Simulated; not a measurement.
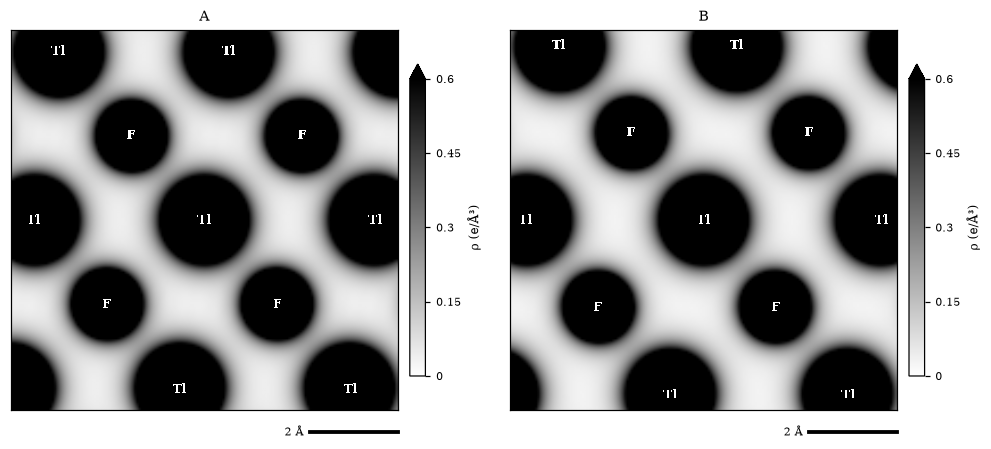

TlF. The valence charge density (pseudo) of two cells that differ in size and shape, on the (101) plane of each (indices in the axes of the calculation cell), at one length scale and on one colour scale; one has 20.4 and the other 22.3 Å³ an atom.

Space group Fmmm.

Theory: DFT r2SCAN, scalar-relativistic, plane waves, PAW.

The density is the valence pseudo-density of a PAW calculation; it isn't the true density close to the nuclei.

The larger cell:

```xyz
2
Lattice="0.0000 2.7475 3.1312 2.5900 0.0000 3.1312 2.5900 2.7475 0.0000" Properties=species:S:1:pos:R:3 pbc="T T T"
Tl    0.0000    0.0000    0.0000
F     2.5900    2.7475    3.1312
```

The smaller cell: a = 4.002 Å, b = 3.899 Å, c = 3.719 Å, α = 63.33°, β = 60.53°, γ = 56.14°.

Which is the denser cell? Describe the effect of the change.

Answer. Panel A is the smaller cell, by 9 % in volume. From the larger cell to the smaller, the shortest Tl–F contact goes from 2.59 to 2.55 Å, and the density at its midpoint from 0.24 to 0.26 e/Å³; the pressure goes from 0.9 to 4.3 GPa; the Kohn–Sham gap goes from 2.3 eV to 2.0 eV.

Timing: of two timed runs behind this (r2SCAN single point; inputs of 2 atoms), the shorter took 9.4 s of wall time and the longer 10 s, on one thread of Arm Neoverse V1. Launch command: `dft run input.yaml --threads 1 --pin off --max-ram 2560MiB --backend cpu --events-out ev --progress --plain --runs-dir out`. The hosts were shared, and the program was a development build.
